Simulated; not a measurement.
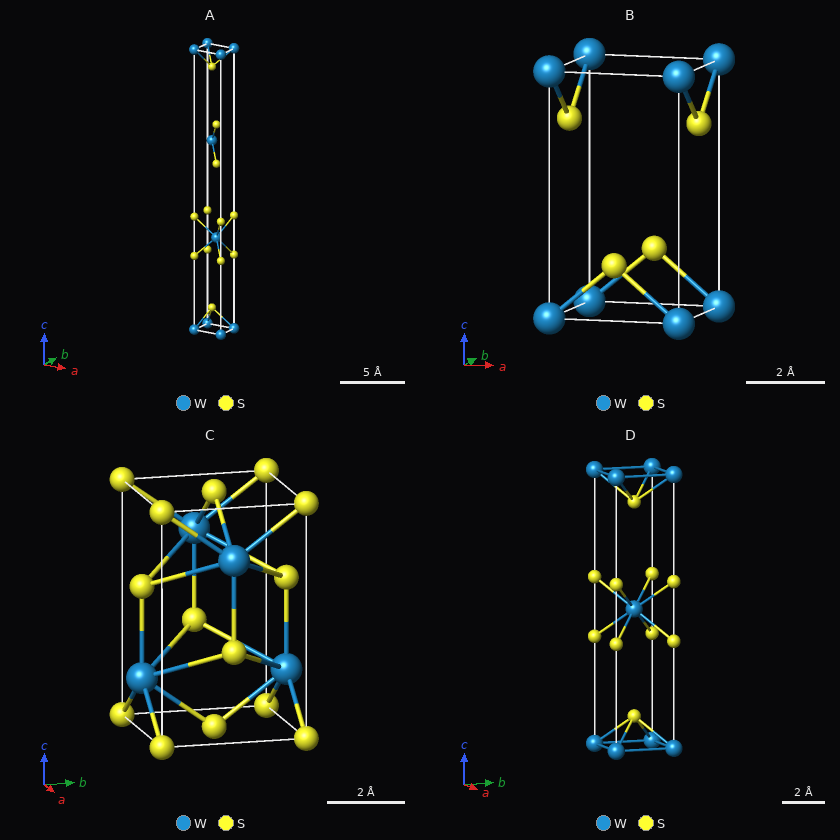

Four structures of WS$_{2}$, each relaxed to rest (conventional cells in solid outline, small ones repeated, each panel with its own scale). Method: DFT PBE, scalar-relativistic, plane waves, PAW, without spin polarisation.

### What are the structures shown?

A: 9 atoms a cell on a rhombohedral (trigonal R) lattice, R3m; B: 3 atoms a cell on a primitive tetragonal lattice, P-4m2; C: 6 atoms a cell on a primitive tetragonal lattice, P4/nmm; D: 6 atoms a cell on a body-centred tetragonal lattice, I4/mmm.

### Rank them by energy, lowest first.

A, then D (+465 meV/atom), B (+710 meV/atom) and C (+1025 meV/atom), energies at zero smearing.

### Collect the results in a table.

| panel | structure | E − E(lowest) (meV/atom) | volume (Å³/atom) | gap (eV) |
| --- | --- | --- | --- | --- |
| A | R3m | 0 | 21.9 | 2.06 |
| D | I4/mmm | 465 | 19.5 | metal |
| B | P-4m2 | 710 | 26.4 | metal |
| C | P4/nmm | 1025 | 16.3 | metal |

Some of these may be structure types tried for this composition rather than known phases, and the most stable form need not be among them. Gaps are taken on the k-mesh, the band path or extra points of each run.

Wall times: PBE single point (39 atoms), 8.5 s on 4 threads; PBE cell relaxation (3 runs, 3 to 6 atoms), 2.3 to 9.3 min each on one thread. They ran on various Arm Neoverse and Intel Xeon processors. Each time covers all that its run computed. The hosts were shared with other jobs. The program was a development build.
